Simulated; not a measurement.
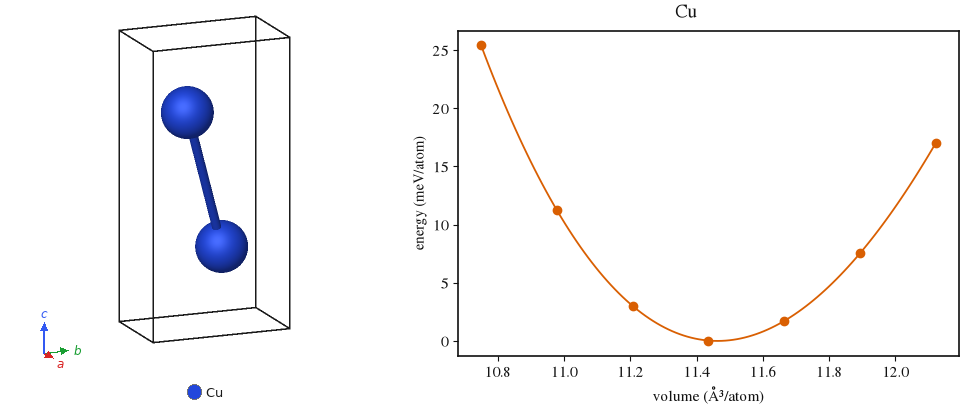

The figure shows the energy against volume for Cu, space group P6_3/mmc (No. 194). The conventional cell is drawn beside the plot.

The given structure:
```cif
data_structure
_symmetry_space_group_name_H-M 'P 1'
_symmetry_Int_Tables_number 1
_cell_length_a 2.5341
_cell_length_b 2.5341
_cell_length_c 4.1126
_cell_angle_alpha 90.000
_cell_angle_beta 90.000
_cell_angle_gamma 120.000
_cell_volume 22.87
loop_
_atom_site_label
_atom_site_type_symbol
_atom_site_fract_x
_atom_site_fract_y
_atom_site_fract_z
_atom_site_occupancy
Cu1 Cu 0.66667 0.33333 0.75000 1
Cu2 Cu 0.33333 0.66667 0.25000 1
```

Computed with an electronic-structure code: plane-wave DFT, no spin polarisation; energies at scaled volumes of the given cell, shape and fractions fixed, counted from the fit's minimum, third-order Birch-Murnaghan fit. Level: r2SCAN.

k mesh 12×12×7; occupations Fermi–Dirac; smearing width 0.05 eV; potentials built-in PAW; wave cutoff 500 eV; density cutoff 2000 eV.

This calculation gives: equilibrium volume 11.46 Å³/atom and bulk modulus 161 GPa.

Now the level changes from r2SCAN to LDA. The second calculation uses wave cutoff 420.0 eV. How do these quantities change?

The equilibrium volume falls from 11.46 to 10.91 Å³/atom (−4.8 %) and the bulk modulus rises from 161 to 187 GPa (+16 %).

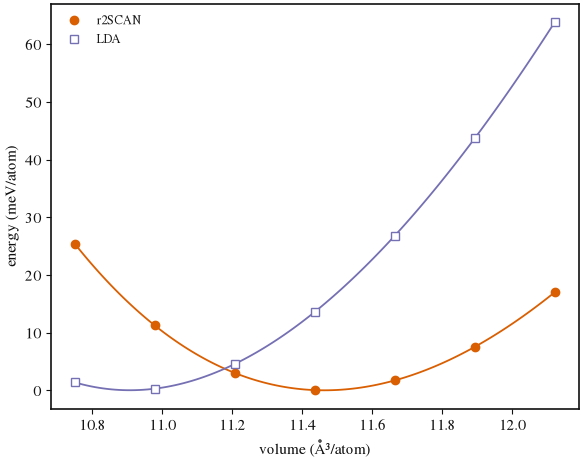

The two results together.

For both, limits of the calculation: the atomic fractions, and in a volume scan the shape, are frozen while scaling, which makes layered, chain and framework solids too stiff.

V0 and the bulk modulus come from third-order Birch–Murnaghan fits.

Wall time of the runs with 2 atoms in the input: LDA single point (7 runs), 2.8 to 4 s each; r2SCAN single point (7 runs), 4.5 to 6.9 s each; LDA equation of state, 24 s; r2SCAN equation of state, 37 s. They ran on 2 threads of Arm Neoverse N1 or Intel Xeon at 2.5 GHz (Skylake/Cascade Lake). The times give a sense of scale, and aren't a controlled comparison. The hosts were shared with other jobs. The program was a development build.
